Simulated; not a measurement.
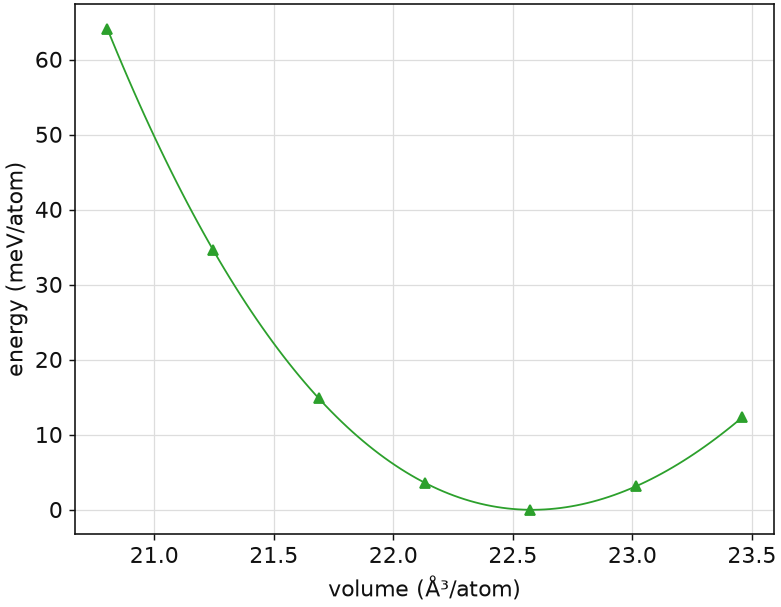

The figure shows the energy against volume for BiPt, space group P6_3/mmc (No. 194).

The given structure:
```
CELL_PARAMETERS angstrom
4.31500 0.00000 0.00000
-2.15750 3.73690 0.00000
0.00000 0.00000 5.49000
ATOMIC_POSITIONS crystal
Bi 0.66667 0.33333 0.75000
Bi 0.33333 0.66667 0.25000
Pt 0.00000 0.00000 0.50000
Pt 0.00000 0.00000 0.00000
```

Method: plane-wave DFT, no spin polarisation; energies at scaled volumes of the given cell, shape and fractions fixed, counted from the fit's minimum, third-order Birch-Murnaghan fit. Level: PBEsol.

k mesh 7×7×5; occupations Fermi–Dirac; smearing width 0.05 eV; potentials built-in PAW; wave cutoff 420 eV; density cutoff 1680 eV.

This calculation gives: equilibrium volume 22.58 Å³/atom and bulk modulus 124 GPa.

Now Bi is replaced by Sn on all its sites, which gives SnPt in the same structure. The second calculation uses k mesh 8×8×5. Predict the effect.

The equilibrium volume falls from 22.58 to 20.02 Å³/atom (−11 %) and the bulk modulus rises from 124 to 149 GPa (+20 %).

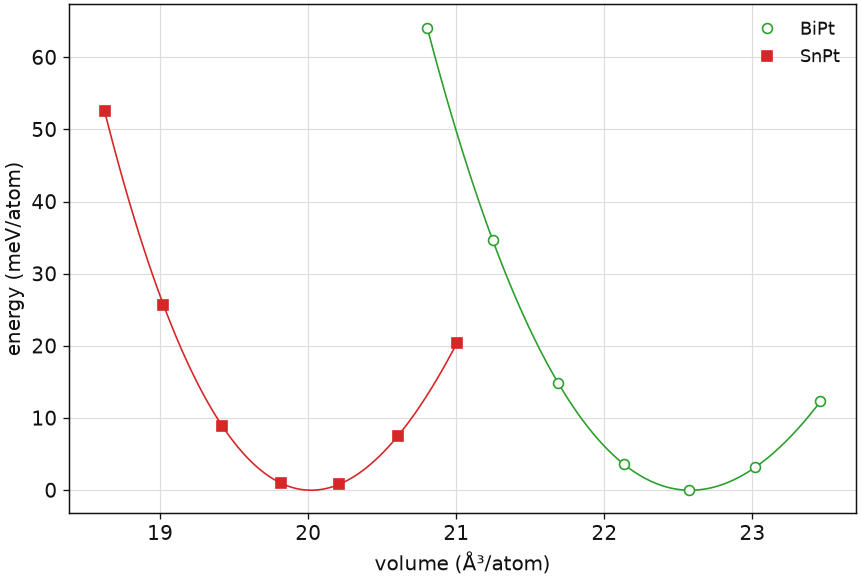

The two results together.

For both, limits of the calculation: spin-orbit coupling left out, heavy elements; the atomic fractions, and in a volume scan the shape, are frozen while scaling, which makes layered, chain and framework solids too stiff.

V0 and the bulk modulus come from third-order Birch–Murnaghan fits.

Of two timed runs behind this (PBEsol equation of state; inputs of 4 atoms), the shorter needed 16 s of wall time and the longer 28 s, on 1 to 2 threads of AMD EPYC 7R13 (Zen 3) or Intel Xeon at 2.3 GHz. The hosts were shared, so the times are rough. The program was a development build.
